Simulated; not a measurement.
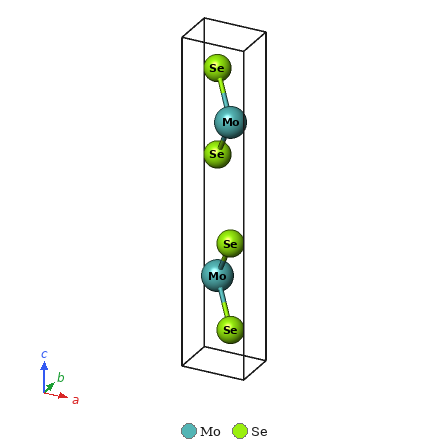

System: MoSe₂, space group P6_3/mmc (No. 194). The picture shows the conventional cell.

The given structure:
```
CELL_PARAMETERS angstrom
3.27620 0.00000 0.00000
-1.63810 2.83727 0.00000
0.00000 0.00000 12.73177
ATOMIC_POSITIONS crystal
Mo 0.33333 0.66667 0.25000
Mo 0.66667 0.33333 0.75000
Se 0.33333 0.66667 0.61848
Se 0.66667 0.33333 0.11848
Se 0.33333 0.66667 0.88152
Se 0.66667 0.33333 0.38152
```

Input of one of the runs behind the figure:
```
crystal:
  lattice:
    - [3.2777724306, 0.0, 0.0]
    - [-1.6388862153, 2.8386341927, 0.0]
    - [0.0, 0.0, 12.7108755002]
  atoms:
    - { symbol: Mo, position: [0.3333333333, 0.6666666667, 0.25] }
    - { symbol: Mo, position: [0.6666666667, 0.3333333333, 0.75] }
    - { symbol: Se, position: [0.3333333333, 0.6666666667, 0.6183049696] }
    - { symbol: Se, position: [0.6666666667, 0.3333333333, 0.1183049696] }
    - { symbol: Se, position: [0.3333333333, 0.6666666667, 0.8816950304] }
    - { symbol: Se, position: [0.6666666667, 0.3333333333, 0.3816950304] }
basis:
  ecutwfc: 420
kpoints:
  mp_grid: { grid: [12, 12, 2] }
hamiltonian:
  xc: pbe
  dispersion: d3bj
scf:
  occupations: { method: gaussian, width: 0.02 }
output:
  forces: true
  stress: true
  eigenvalues: true
  write_density: true
  write_potential: true
  elf: true
  volumetric_format: npy
relax:
  adjacent_minimum: "off"
  f_tol: 0.005
  max_steps: 80
  cell: { stress_tol: 0.05 }
```

Launched with:
```bash
dft run input.yaml --threads 1 --pin off --max-ram 2560MiB --backend cpu --events-out ev --progress --plain --runs-dir out
```

Calculation: third-order Birch-Murnaghan fit to density functional energies at scaled volumes of the given relaxed cell, shape and atoms relaxed at each volume (as far as symmetry leaves them free); energies count from the fitted minimum; plane waves with PAW datasets, Γ-centred k mesh. Level: PBE with D3(BJ), no spin polarisation.

```
       setting     value
   wave cutoff    420 eV
        k mesh   12×12×2
   occupations  Gaussian
smearing width   0.02 eV
```

Predict the energy above the minimum, pressure and gap on the k mesh against volume. The volume takes the values 17.358, 17.949, 18.541, 19.133, 19.725, 20.316, 20.908, 21.697 Å³/atom.

A third-order Birch–Murnaghan fit gives V0 = 19.75 Å³/atom, B0 = 45.5 GPa. The energy above the minimum is 65.7 meV/atom at volume 17.358 Å³/atom and 18.6 meV/atom at 21.697 Å³/atom; the lowest computed point is at volume 19.725 Å³/atom (−0.1 meV/atom), in a single well. The pressure falls from 10.68 GPa at volume 17.358 Å³/atom to −2.35 GPa at 21.697 Å³/atom, and changes sign near 19.74 Å³/atom. The gap on the k mesh stays open and runs from 0.335 eV at volume 17.358 Å³/atom to 1.120 eV at 21.697 Å³/atom.

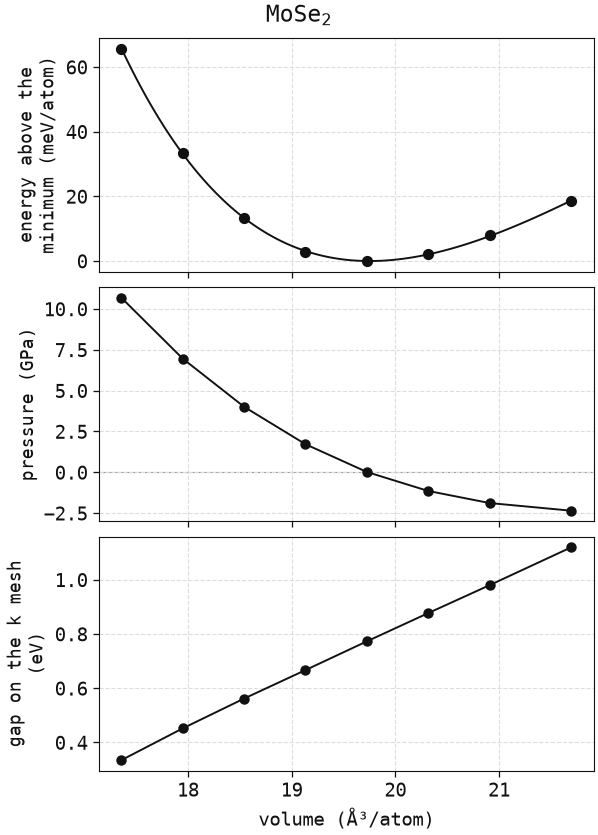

Limits of the calculation: a crossing between the sampled k points may be missed; coarse k mesh; pressure derivative unusual.

Timing: 7 of the runs behind this (PBE+D3(BJ) fixed-volume relaxation; inputs of 6 atoms) took 75 to 99 s of wall time each (median 86 s), on one thread of Intel Xeon Platinum 8259CL (Skylake/Cascade Lake). The hosts were shared with other jobs. The program was a development build.
